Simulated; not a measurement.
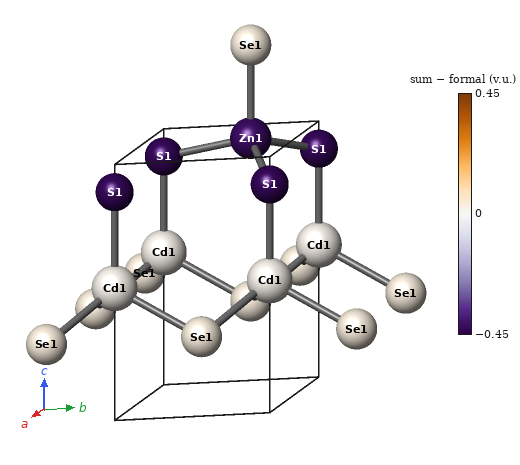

Atoms of ZnCdSeS (P3m1) coloured by their computed bond-valence sum less the size of their formal valence (view slightly off an axis).

Bond valence s = exp((R0 − d)/b), R0 fitted to published crystal structures with b = 0.37 Å; R0 in Å: Zn2+–S 2.088; Zn2+–Se 2.221; Cd2+–S 2.282; Cd2+–Se 2.372.

The cell is taken from the input geometry of an electronic-structure calculation (not necessarily at equilibrium).

```yaml
crystal:
  lattice:
    - [4.10752, 0.00000, 0.00000]
    - [-2.05376, 3.55722, 0.00000]
    - [0.00000, 0.00000, 6.82765]
  atoms:
    - { symbol: Zn, position: [0.33333, 0.66667, 0.98950] }
    - { symbol: Cd, position: [0.00000, 0.00000, 0.51697] }
    - { symbol: Se, position: [0.33333, 0.66667, 0.35357] }
    - { symbol: S, position: [0.00000, 0.00000, 0.89196] }
```

Site labels: Zn1 at 0.333, 0.667, 0.990; Cd1 at 0.000, 0.000, 0.517; Se1 at 0.333, 0.667, 0.354; S1 at 0.000, 0.000, 0.892.

### Give the sums of all sites.

| site | x, y, z | formal valence | bond-valence sum | difference |
| --- | --- | --- | --- | --- |
| Zn1 | 0.333, 0.667, 0.990 | +2 | 1.59 | -0.41 |
| Cd1 | 0.000, 0.000, 0.517 | +2 | 2.02 | 0.02 |
| Se1 | 0.333, 0.667, 0.354 | −2 | 2.03 | 0.03 |
| S1 | 0.000, 0.000, 0.892 | −2 | 1.57 | -0.43 |

### Is the structure strained by this measure?

The global instability index (root mean square of the differences over all atoms) is 0.30 v.u.: above 0.2, which by the usual rule of thumb marks a strained structure, or a parameter that doesn't suit the bond. The cell was not relaxed for this table, and a volume that is off by a few per cent shifts all sums together.

The LDA cell relaxation behind this (4 atoms in its input) was stopped at its time limit after 3 min of wall time on one thread (processor not recorded). The program was a development build.
